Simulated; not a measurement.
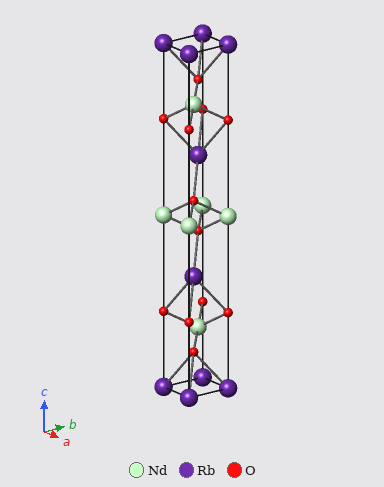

This ball-and-stick model is shown slightly off an axis. The parallelepiped is the conventional unit cell.

Bond cut-offs: Nd–O up to 2.94 Å, O–Rb up to 3.72 Å (cut-off distances).

**What is the formula unit?**

RbNdO2. The cell holds 3 Rb, 3 Nd, 6 O, counting shared atoms by their share.

**Identify the Bravais lattice.**

Rhombohedral (trigonal R) lattice; the crystal system is trigonal.

**Which space group does it belong to?**

R-3m (No. 166), with Nd on 3b, Rb on 3a and O on 6c.

**In how many dimensions do the bonds extend?**

With all bonds counted the structure is a three-dimensional framework. Leaving out the bonds to Rb, what remains is NdO2 layers parallel to (001).

Provenance: a structure as deposited in the Crystallography Open Database, scaled to 98.8 % of the listed volume; not relaxed. It was run through an electronic-structure code as a DFT input.

At this level of theory the cell isn't at rest (compressed, at 5 GPa), so its distances can differ from those at equilibrium, the more so the softer the solid.

The run behind this (8 atoms in its input) took 3.3 min of wall time on one thread (processor not recorded). The program was a development build.
